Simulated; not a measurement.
# What a change does: geometry relaxation on ZrO2

System: ZrO2 (12 atoms in the cell).
Method of run A: DFT, PBEsol, plane waves, PAW, no spin polarisation.

The structure derives from a Materials Project entry. The geometry comes from this level: PBE. Text and figures count atoms from 1; the logs count them from 0 in places.

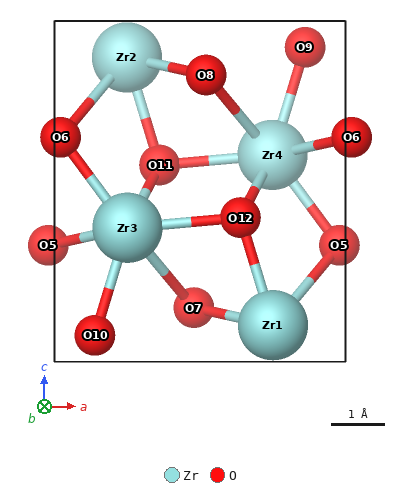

**Figure 1.** The structure as given in the input (ball-and-stick view of the cell of the calculation, along the b axis; atoms are numbered from 1 in the order of the input). An atom can appear more than once, as a periodic image.

## Input, run A
```yaml
crystal:
  lattice:
    - [5.5966367243, 0.0, 0.0]
    - [0.0, 3.3751629761, 0.0]
    - [0.0, 0.0, 6.5494767376]
  atoms:
    - { symbol: Zr, position: [0.7508771459, 0.25, 0.1069718237] }
    - { symbol: Zr, position: [0.2491228541, 0.75, 0.8930281763] }
    - { symbol: Zr, position: [0.2508771459, 0.25, 0.3930281763] }
    - { symbol: Zr, position: [0.7491228541, 0.75, 0.6069718237] }
    - { symbol: O, position: [0.9789801121, 0.75, 0.3414653876] }
    - { symbol: O, position: [0.0210198879, 0.25, 0.6585346124] }
    - { symbol: O, position: [0.4789801121, 0.75, 0.1585346124] }
    - { symbol: O, position: [0.5210198879, 0.25, 0.8414653876] }
    - { symbol: O, position: [0.8611331775, 0.75, 0.9228486337] }
    - { symbol: O, position: [0.1388668225, 0.25, 0.0771513663] }
    - { symbol: O, position: [0.3611331775, 0.75, 0.5771513663] }
    - { symbol: O, position: [0.6388668225, 0.25, 0.4228486337] }
kpoints:
  mp_grid: { grid: [4, 8, 4] }
hamiltonian:
  xc: pbesol
scf:
  occupations: { method: fermi_dirac, width: 0.02 }
relax:
  f_tol: 0.005
  cell: {}
output:
  write_density: true
  write_potential: true
  elf: true
  volumetric_format: npy
```

Hardware: 1 × NVIDIA H100 80GB HBM3, 2 threads of AMD EPYC (Zen 3), 144 GiB of memory available, shared host.

## Output, shortened to warnings, some set-up lines, iterations and results (run A)
```
Basis set: ecut = 420 eV, 2437 PW (Γ), exchange–correlation on 80×48×90 points (8 copies of the dense FFT grid, shifted against one another)
Symmetry: 8 space group operations
k-points: 45 of 128
Initial density: superposition of atomic densities (neutral atoms: chi_scale 0, normalization atom), corrected by the library's trained network
[...]
SCF iter   1: F=—  HF=-21022.243832 eV  |F-HF|=—  |Δ(HF+E_count)|=         —  Δρ=1.96e-2  dr2=4.03e-1  ethr=1.77e-3  ⟨swp⟩=6.1  Hψ=10313  notcnv=0
SCF iter   2: F=—  HF=-21022.157326 eV  |F-HF|=—  |Δ(HF+E_count)|=   8.65e-2  Δρ=5.59e-3  dr2=2.57e-2  ethr=4.20e-4  ⟨swp⟩=2.0  Hψ=4700  notcnv=0  defer=272
SCF iter   3: F=—  HF=-21022.152833 eV  |F-HF|=—  |Δ(HF+E_count)|=   4.49e-3  Δρ=1.94e-3  dr2=2.90e-3  ethr=2.68e-5  ⟨swp⟩=2.0  Hψ=3981  notcnv=0  defer=272
SCF iter   4: F=—  HF=-21022.153282 eV  |F-HF|=—  |Δ(HF+E_count)|=   4.48e-4  Δρ=8.58e-4  dr2=6.65e-4  ethr=3.02e-6  ⟨swp⟩=2.1  Hψ=4431  notcnv=0  defer=272
SCF iter   5: F=—  HF=-21022.153097 eV  |F-HF|=—  |Δ(HF+E_count)|=   1.85e-4  Δρ=1.63e-4  dr2=1.95e-5  ethr=6.92e-7  ⟨swp⟩=2.0  Hψ=3842  notcnv=0  defer=272
[... 66 lines ...]
SCF iter   3: F=—  HF=-21022.267058 eV  |F-HF|=—  |Δ(HF+E_count)|=   8.45e-9  Δρ=2.97e-6  dr2=8.18e-9  ethr=1.69e-11  ⟨swp⟩=2.0  Hψ=3963  notcnv=0
SCF iter   4: F=—  HF=-21022.267058 eV  |F-HF|=—  |Δ(HF+E_count)|=  8.84e-10  Δρ=5.53e-7  dr2=2.99e-10  ethr=8.52e-12  ⟨swp⟩=2.0  Hψ=3856  notcnv=0
SCF iter   5: F=-21022.267058 eV  HF=-21022.267058 eV  |F-HF|=3.64e-12  |Δ(HF+E_count)|=  6.18e-11  Δρ=1.84e-7  dr2=3.33e-11  ethr=1.00e-12  ⟨swp⟩=6.5  Hψ=12014  notcnv=0
SCF 10 converged in 5 iterations: F = -21022.267058 eV  dr2 = 3.33e-11
relax step  10: F+E_penalty+E_count = -21022.26705805 eV  Δ(F+E_penalty+E_count) = +6.953e-4 eV  max|allowed force component| = 1.132e-3 eV/Å  Δτ_max = 0.0000 Å  P = -0.003 …
basis re-selected at this cell: Δ(F+E_penalty+E_count) = +6.953e-4 eV, ΔP = -0.005 GPa vs the last step (what re-selecting the basis moved, of the pressure what is left beyond the Pulay correction that the steps carried, after the strain that the cell walked since its last selection, with what the …
SCF converged after 5 iterations
Free energy (F): -21022.267058 eV
Harris-Foulkes:  -21022.267058 eV  (|F-HF|=3.64e-12)
Internal energy: -21022.267058 eV  (E = F + TS)
E sigma→0 (E₀):  -21022.267058 eV
Fermi energy:    15.097788 eV
--- Per-component energies (eV) ---
  E_band       = -89.253039
  E_kinetic    = 2749.882122
  E_local      = -3856.482576  (includes V_loc(G=0)·N_el)
  E_nonlocal   = 695.602398
  E_hartree    = 1226.203427
  E_xc         = -1236.833098
  E_vxc        = -1525.568068  (∫ρ·V_xc dr)
  E_paw        = -12814.277472  (= ΣΔE_a)
  E_vpaw       = -605.113630  (= ΣTr[D̂ρ^β])
  E_aug_tail   = 0.019900  (compensation charges beyond the density's cutoff)
  E_ewald      = -7787.326944
  E_core_change = 0.945185  (= ΣΔE_core)
  E_smearing   = -0.000000  (= −TS)
  E_closure    = 0.000000  (closes the sum)
  Σ components = -21022.267058   (vs F -21022.267058, Δ=0.00e0)
--- Forces (eV/Å), atoms counted from 1 ---
  atom   1  Zr     0.00016620    -0.00000000     0.00113248
  atom   2  Zr    -0.00016620     0.00000000    -0.00113248
  atom   3  Zr     0.00016620    -0.00000000    -0.00113248
  atom   4  Zr    -0.00016620     0.00000000     0.00113248
  atom   5  O      0.00052811     0.00000000    -0.00052584
  atom   6  O     -0.00052811    -0.00000000     0.00052584
  atom   7  O      0.00052811     0.00000000     0.00052584
  atom   8  O     -0.00052811    -0.00000000    -0.00052584
  atom   9  O      0.00055083     0.00000000    -0.00018262
  atom  10  O     -0.00055083    -0.00000000     0.00018262
  atom  11  O      0.00055083    -0.00000000     0.00018262
  atom  12  O     -0.00055083     0.00000000    -0.00018262
  max |Σ_I F_I| component: 6.51e-19 eV/Å
--- Stress (GPa, compression-positive) ---
       -0.007987      -0.000000       0.000000
       -0.000000      -0.003611      -0.000000
        0.000000      -0.000000       0.003224
  P = ⅓ Tr σ = -0.0028 GPa (-0.028 kbar)
--- Relaxed structure (8 steps of the walk, 8 accepted, 2 SCFs on fresh bases) ---
[...]
```

The input of run B differs as follows (lines with − go, lines with + come):
```diff
-  xc: pbesol
+  xc: r2scan
-output:
-  write_density: true
-  write_potential: true
-  elf: true
-  volumetric_format: npy
```

What does this change do to the results?

The total energies belong to different methods, so their difference says nothing on which is more stable or more accurate. The gap on the mesh goes from 2.83 to 3.45 eV. The volume per atom goes from 9.94 to 10.11 Å³. The functional changes from PBEsol to r2SCAN. The SCF takes 41 iterations over all geometry steps against 56. The default cutoff goes from 420 to 500 eV with the change. On the same kind of shared host run B took about 1.6 times as long.

## Output, shortened to warnings, some set-up lines, iterations and results (run B)
```
Basis set: ecut = 500 eV, 3119 PW (Γ), exchange–correlation on 180×100×192 points (64 copies of the dense FFT grid, shifted against one another)
Symmetry: 8 space group operations
k-points: 45 of 128
Initial density: superposition of atomic densities (neutral atoms: chi_scale 0, normalization atom), corrected by the library's trained network
[...]
SCF iter   1: F=—  HF=-21351.535689 eV  |F-HF|=—  |Δ(HF+E_count)|=         —  Δρ=1.72e-2  dr2=4.47e-1  dr2_τ=7.42e-1  ethr=1.77e-3  ⟨swp⟩=6.0  Hψ=9429  notcnv=0
SCF iter   2: F=—  HF=-21351.809722 eV  |F-HF|=—  |Δ(HF+E_count)|=   2.74e-1  Δρ=7.44e-3  dr2=2.92e-2  dr2_τ=1.63e-2  ethr=4.66e-4  ⟨swp⟩=2.0  Hψ=4787  notcnv=0  defer=272
SCF iter   3: F=—  HF=-21351.811649 eV  |F-HF|=—  |Δ(HF+E_count)|=   1.93e-3  Δρ=3.32e-3  dr2=6.43e-3  dr2_τ=8.57e-4  ethr=3.04e-5  ⟨swp⟩=3.0  Hψ=4856  notcnv=0  defer=92
SCF iter   4: F=—  HF=-21351.812318 eV  |F-HF|=—  |Δ(HF+E_count)|=   6.68e-4  Δρ=5.85e-4  dr2=2.73e-4  dr2_τ=6.50e-5  ethr=6.70e-6  ⟨swp⟩=2.0  Hψ=3776  notcnv=0  defer=92
SCF iter   5: F=—  HF=-21351.812128 eV  |F-HF|=—  |Δ(HF+E_count)|=   1.89e-4  Δρ=2.40e-4  dr2=4.92e-5  dr2_τ=1.05e-5  ethr=2.85e-7  ⟨swp⟩=2.2  Hψ=4019  notcnv=0  defer=92
[... 45 lines ...]
SCF iter   3: F=—  HF=-21351.844906 eV  |F-HF|=—  |Δ(HF+E_count)|=   3.70e-7  Δρ=8.16e-6  dr2=5.89e-8  dr2_τ=1.36e-8  ethr=2.39e-10  ⟨swp⟩=2.2  Hψ=4358  notcnv=0
SCF iter   4: F=—  HF=-21351.844906 eV  |F-HF|=—  |Δ(HF+E_count)|=   1.24e-8  Δρ=1.48e-6  dr2=1.82e-9  dr2_τ=3.52e-10  ethr=6.13e-11  ⟨swp⟩=2.0  Hψ=3873  notcnv=0
SCF iter   5: F=-21351.844906 eV  HF=-21351.844906 eV  |F-HF|=8.37e-11  |Δ(HF+E_count)|=  7.02e-10  Δρ=3.79e-7  dr2=1.16e-10  dr2_τ=2.98e-11  ethr=1.00e-12  ⟨swp⟩=3.9  …
SCF 7 converged in 5 iterations: F = -21351.844906 eV  dr2 = 1.16e-10
relax step   7: F+E_penalty+E_count = -21351.84490615 eV  Δ(F+E_penalty+E_count) = +2.114e-3 eV  max|allowed force component| = 3.892e-4 eV/Å  Δτ_max = 0.0000 Å  P = +0.012 …
basis re-selected at this cell: Δ(F+E_penalty+E_count) = +2.114e-3 eV, ΔP = +0.012 GPa vs the last step (what re-selecting the basis moved, of the pressure what is left beyond the Pulay correction that the steps carried, after the strain that the cell walked since its last selection, with what the …
SCF converged after 5 iterations
Free energy (F): -21351.844906 eV
Harris-Foulkes:  -21351.844906 eV  (|F-HF|=8.37e-11)
Internal energy: -21351.844906 eV  (E = F + TS)
E sigma→0 (E₀):  -21351.844906 eV
Fermi energy:    14.910447 eV
--- Per-component energies (eV) ---
  E_band       = -186.131968
  E_kinetic    = 2758.921420
  E_local      = -3925.324754  (includes V_loc(G=0)·N_el)
  E_nonlocal   = 679.132663
  E_hartree    = 1258.008372
  E_xc         = -1223.696555
  E_vxc        = -1706.225054  (∫ρ·V_xc dr)
  E_paw        = -13158.396191  (= ΣΔE_a)
  E_vpaw       = -611.469381  (= ΣTr[D̂ρ^β])
  E_aug_tail   = 0.008242  (compensation charges beyond the density's cutoff)
  E_vtau       = 102.807972  (kinetic-family band-sum trace: ∫τ·v_τ [+ j·A + Jᵃ·Aᵃ] dr)
  E_ewald      = -7739.583609
  E_core_change = -0.914494  (= ΣΔE_core)
  E_smearing   = -0.000000  (= −TS)
  E_closure    = -0.000000  (closes the sum)
  Σ components = -21351.844906   (vs F -21351.844906, Δ=0.00e0)
--- Forces (eV/Å), atoms counted from 1 ---
  atom   1  Zr    -0.00038919     0.00000000     0.00014209
  atom   2  Zr     0.00038919    -0.00000000    -0.00014209
  atom   3  Zr    -0.00038919     0.00000000    -0.00014209
  atom   4  Zr     0.00038919    -0.00000000     0.00014209
  atom   5  O     -0.00009693    -0.00000000     0.00035723
  atom   6  O      0.00009693     0.00000000    -0.00035723
  atom   7  O     -0.00009693    -0.00000000    -0.00035723
  atom   8  O      0.00009693     0.00000000     0.00035723
  atom   9  O      0.00004594    -0.00000000     0.00038706
  atom  10  O     -0.00004594     0.00000000    -0.00038706
  atom  11  O      0.00004594     0.00000000    -0.00038706
  atom  12  O     -0.00004594    -0.00000000     0.00038706
  max |Σ_I F_I| component: 2.17e-19 eV/Å
--- Stress (GPa, compression-positive) ---
        0.007440      -0.000000      -0.000000
       -0.000000       0.018196       0.000000
       -0.000000       0.000000       0.011057
  P = ⅓ Tr σ = 0.0122 GPa (0.122 kbar)
[...]
```

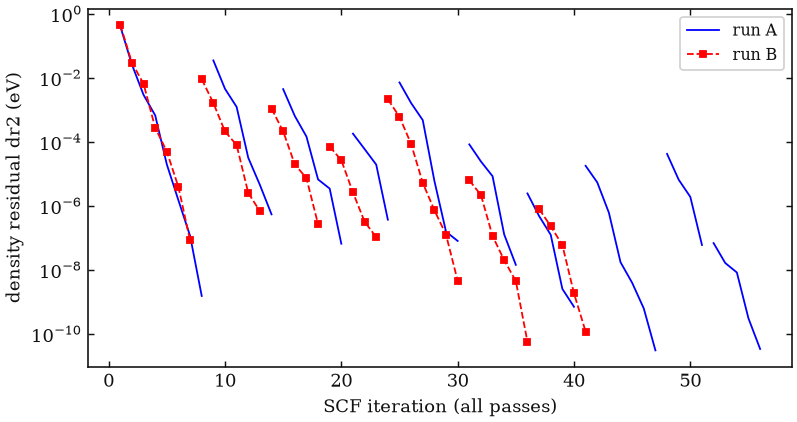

**Figure 2.** Convergence of the two runs: density residual dr2 against the SCF iteration. A break in a curve parts two SCF passes. Run A takes 56 iterations in all, and run B takes 41.

## The two runs side by side

```csv
quantity,run A,run B
outcome,converged,converged
free energy per atom (eV),−1751.8556,−1779.3204
gap on the mesh (eV),2.83,3.45
pressure (GPa),0.00,0.01
volume per atom (Å³),9.94,10.11
largest force (eV/Å),0.001,0.000
SCF iterations,56,41
irreducible k-points,45,45
wall time (shared host),7.4 s,12 s
```
